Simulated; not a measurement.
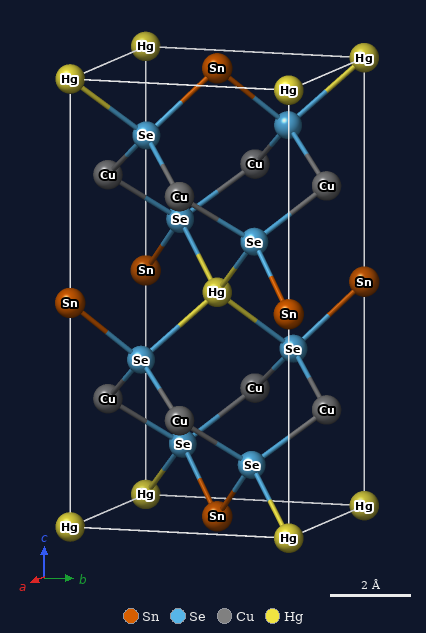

A ball-and-stick picture of a crystal structure, seen slightly off an axis. The parallelepiped is the conventional unit cell.

The composition is Cu₂SnHgSe₄.

Q: Describe the environment of the Se atoms.

A: Each Se has two Cu, one Sn and one Hg in a distorted tetrahedral arrangement (about 2.4 Å to Cu, 2.5 Å to Sn, 2.6 Å to Hg).

Q: Which atoms are bonded to Hg?

A: Each Hg has four Se in a tetrahedral arrangement at about 2.6 Å.

Q: In how many dimensions do the bonds extend?

A: The bonds build a three-dimensional framework.

The structure is a structure as deposited in the Crystallography Open Database, scaled to 98.6 % of the listed volume; no relaxation was done. It went into a calculation with the program.

At this level of theory the cell isn't at rest (compressed, at 5 GPa and force components up to 0.6 eV/Å), so its distances can differ from those at equilibrium, the more so the softer the solid.

Timing: the run behind this (8 atoms in its input) needed 3.1 min (wall time) on one thread (processor not recorded). The command was `dft run input.yaml --threads 1 --pin off --max-ram 2560MiB --backend cpu --events-out ev --progress --plain --runs-dir out`. The program was a development build.
